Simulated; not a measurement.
**A series of single points on Ca**

System: Ca (1 atom in the cell).
Method: Kohn-Sham DFT of a periodic cell, PBEsol, all-electron LAPW, scalar-relativistic, no spin polarisation.

The 5 runs differ only in the geometry, by a strain of the cell at fixed fractional positions. Against run 3, the strain is εxy = η. The structure derives from an entry of the Crystallography Open Database.

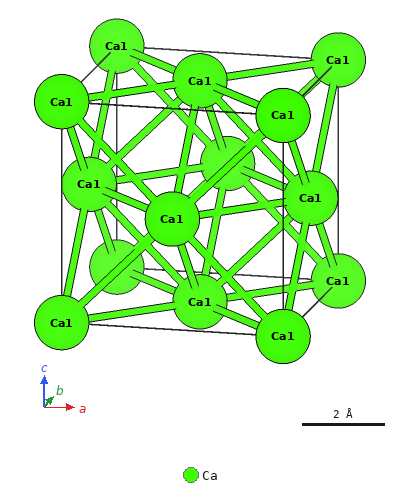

Figure 1. The structure of run 3 (ball-and-stick view of the cell 4 times as large as that of the calculation, set on its symmetry axes, seen slightly off an axis; atoms are numbered from 1 in the order of the input).

### Input of run 3
```yaml
crystal:
  lattice:
    - [0.0, 2.7942, 2.7942]
    - [2.7942, 0.0, 2.7942]
    - [2.7942, 2.7942, 0.0]
  atoms:
    - { symbol: Ca, position: [0.0, 0.0, 0.0] }
kpoints:
  mp_grid: { grid: [8, 8, 8] }
scf:
  occupations: { method: fermi_dirac, width: 0.05 }
hamiltonian:
  xc: pbesol
  pseudopotentials: { kind: all_electron, lapw: { basis_error: 0.001 } }
output:
  forces: true
  stress: true
  eigenvalues: true
```

Command:
```bash
dft run input.yaml --threads 1 --pin off --max-ram 3072MiB --backend cpu --events-out ev --progress --plain --runs-dir out
```

Run 4 differs from it as follows:
```diff
-    - [0.0, 2.7942, 2.7942]
-    - [2.7942, 0.0, 2.7942]
-    - [2.7942, 2.7942, 0.0]
+    - [0.027942, 2.7942, 2.7942]
+    - [2.7942, 0.027942, 2.7942]
+    - [2.822142, 2.822142, 0.0]
```

### Results, with one run withheld

```tsv
run	strain parameter η (%)	free energy per atom, from the lowest run given (meV)	pressure (GPa)
1	−2.0000	2.69	−1.15
2	−1.0000	0.67	−1.16
3	0.0000	0.00	−1.17
4	1.0000	?	?
5	2.0000	2.69	−1.15
```

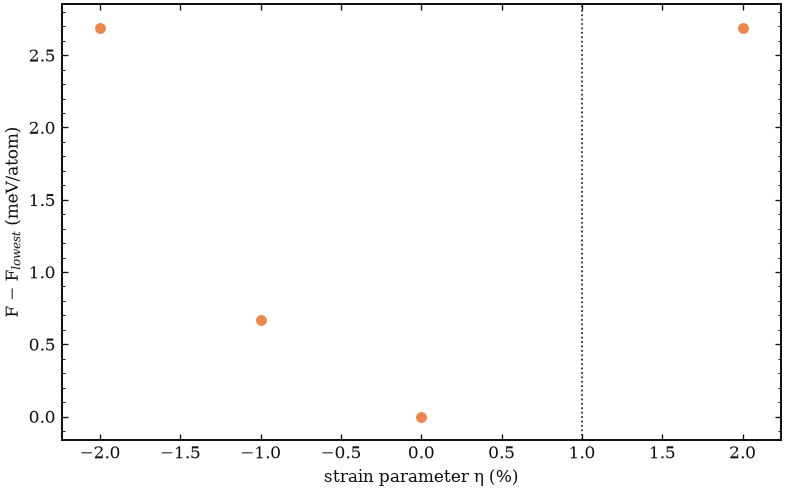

Figure 2. Free energy per atom of the runs given; the dotted line marks run 4.

Fit the runs given and predict run 4.

A quadratic polynomial in the coordinate, fitted to the 4 runs given, misses them by under 0.01 meV per atom. With x = η + 0.2500, it reads F = 0.040909 − 0.33618 x + 0.67273 x² (meV per atom). At run 4 it gives 0.67 meV per atom, and the run itself gives 0.67. The fit has its minimum at η = −0.0001 %.

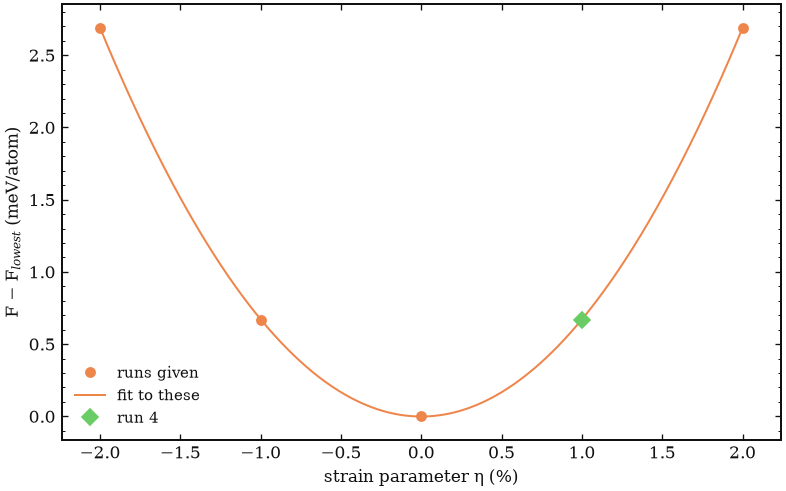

Figure 3. The fit and the withheld run.

### Output, shortened to warnings, some set-up lines, iterations and results (run 4)
```
Basis set: ecut = 81.47848756156594 eV, 65 PW (Γ), exchange–correlation at level 2
Symmetry: 8 space group operations
k-points: 95 of 512
Initial density: superposition of atomic densities (chi_scale 0.1, normalization cell)
[...]
SCF iter   1: F=—  HF=-18491.343706 eV  |F-HF|=—  |Δ(HF+E_count)|=         —  Δρ=3.22e-3  dr2=8.57e-3  ethr=8.61e-5  ⟨swp⟩=3.3  Hψ=6788  notcnv=0
SCF iter   2: F=—  HF=-18491.344741 eV  |F-HF|=—  |Δ(HF+E_count)|=   1.03e-3  Δρ=2.54e-3  dr2=5.56e-3  ethr=8.57e-5  ⟨swp⟩=2.0  Hψ=2693  notcnv=0
SCF iter   3: F=—  HF=-18491.346483 eV  |F-HF|=—  |Δ(HF+E_count)|=   1.74e-3  Δρ=5.74e-4  dr2=2.92e-4  ethr=2.93e-6  ⟨swp⟩=2.0  Hψ=4428  notcnv=0
SCF iter   4: F=—  HF=-18491.346501 eV  |F-HF|=—  |Δ(HF+E_count)|=   1.81e-5  Δρ=3.16e-5  dr2=8.38e-7  ethr=2.92e-6  ⟨swp⟩=2.0  Hψ=2689  notcnv=0
SCF iter   5: F=-18491.346502 eV  HF=-18491.346502 eV  |F-HF|=6.26e-9  |Δ(HF+E_count)|=   1.11e-6  Δρ=3.45e-6  dr2=9.22e-9  ethr=8.38e-9  ⟨swp⟩=2.5  Hψ=2752  notcnv=0
SCF 1 converged in 5 iterations: F = -18491.346502 eV  dr2 = 9.22e-9
SCF converged after 5 iterations
Free energy (F): -18491.346502 eV
Harris-Foulkes:  -18491.346502 eV  (|F-HF|=6.26e-9)
Internal energy: -18491.334678 eV  (E = F + TS)
E sigma→0 (E₀):  -18491.340590 eV
Entropy (-TS):   -0.011825 eV (-11.825 meV/atom)
Fermi energy:    4.884488 eV
--- Per-component energies (eV) ---
  E_band       = -175.069215
  E_kinetic    = 18631.818906
  E_xc         = -959.117242
  E_electrostatic = -36164.036342  (all electrons and nuclei)
  E_smearing   = -0.011825  (= −TS)
  E_closure    = 0.000000  (closes the sum)
  E_atoms      = -18489.244652  (free atoms, spherical and without spin; not in F)
  Σ components = -18491.346502   (vs F -18491.346502, Δ=0.00e0)
  Basis errors (estimates in eV, not in F): energy 3.1e-4 per atom: plane waves 3.0e-4 (1.6e-4 summed), levels above the bands 3.3e-30, relativity 7.2e-9, radial functions 6.9e-6, core shells 7.6e-11; eigenvalues (radial functions only) 1.5e-6; not estimated: angular momenta, meshes, grids; target …
--- Forces (eV/Å), atoms counted from 1 ---
  atom   1  Ca     0.00000000     0.00000000    -0.00000000
  max |Σ_I F_I| component: 6.16e-33 eV/Å
--- Stress (GPa, compression-positive) ---
       -1.164322      -0.255382       0.000000
       -0.255382      -1.164322       0.000000
        0.000000       0.000000      -1.160797
  P = ⅓ Tr σ = -1.1631 GPa (-11.631 kbar)
```

Time and hardware: 5 timed runs behind this (PBEsol single point) needed 0.96 to 2.3 s of wall time each (median 2.2 s), on one thread of Arm Neoverse V2. The hosts were shared with other jobs. The program was a development build.
